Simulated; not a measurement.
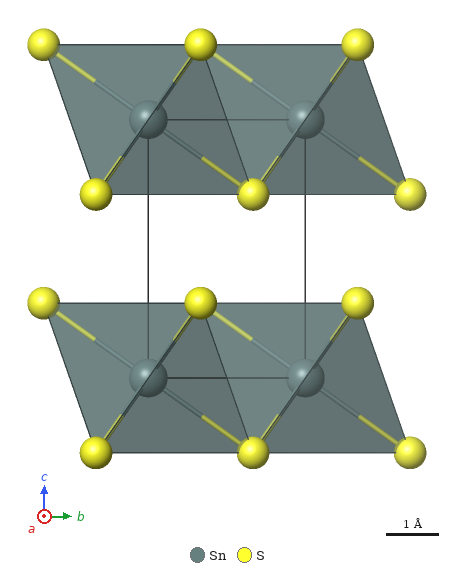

Solid SnS$_{2}$ (set up in P-3m1), before the relaxation. Style: polyhedral. Shown: the cell of the calculation, along the a axis.

Case: relaxed again at 12 GPa on a finer mesh.

Theory: DFT LDA, scalar-relativistic, plane waves, PAW.

The input:
```yaml
crystal:
  lattice:
    - [3.5335636145, 0.0, 0.0]
    - [-1.7667818072, 3.060155856, 0.0]
    - [0.0, 0.0, 5.036613714]
  atoms:
    - { symbol: Sn, position: [0.0, 0.0, 0.0] }
    - { symbol: S, position: [0.6666666667, 0.3333333333, 0.2895914551] }
    - { symbol: S, position: [0.3333333333, 0.6666666667, 0.7104085449] }
basis:
  ecutwfc: 420
kpoints:
  mp_grid: { grid: [12, 12, 8] }
hamiltonian:
  xc: lda
scf:
  occupations: { method: fermi_dirac, width: 0.15 }
output:
  forces: true
  stress: true
  eigenvalues: true
relax:
  adjacent_minimum: "off"
  f_tol: 0.001
  max_steps: 60
  cell: { stress_tol: 0.02, p_target: 12.0 }
```

Command:
```bash
dft run input.yaml --threads 1 --pin off --max-ram 3072MiB --backend cpu --events-out ev --progress --plain --runs-dir out
```

Question: Predict the outcome.

Answer: After 4 accepted moves (5 points after the start) the energy has risen by 3.1 meV per atom. With the target pressure of 12 GPa, the enthalpy E + pV changes by −0.2 meV per atom. The largest force component goes from 0.055 to 0.00065 eV/Å. Pressure: 12.03 GPa at the start and 12.00 GPa at the end. The SCF was repeated once at an unchanged geometry on a basis and grid sized afresh for the cell, which shifted the energy by less than 0.05 meV per atom at most. The largest moves relative to the cell, 0.008 Å, are those of S2 and S3. S2 goes along +c. Sn stays in place. Cell: a = b 3.534 → 3.538 Å (+0.1 %), c 5.037 → 5.012 Å (−0.5 %). Volume −0.2 %. The space group stays P-3m1 (No. 164). Cost: 49 s on 1 thread of Intel(R) Xeon(R) Platinum 8259CL CPU @ 2.50GHz (Skylake/Cascade Lake) (shared host), peak memory 0.45 GiB.
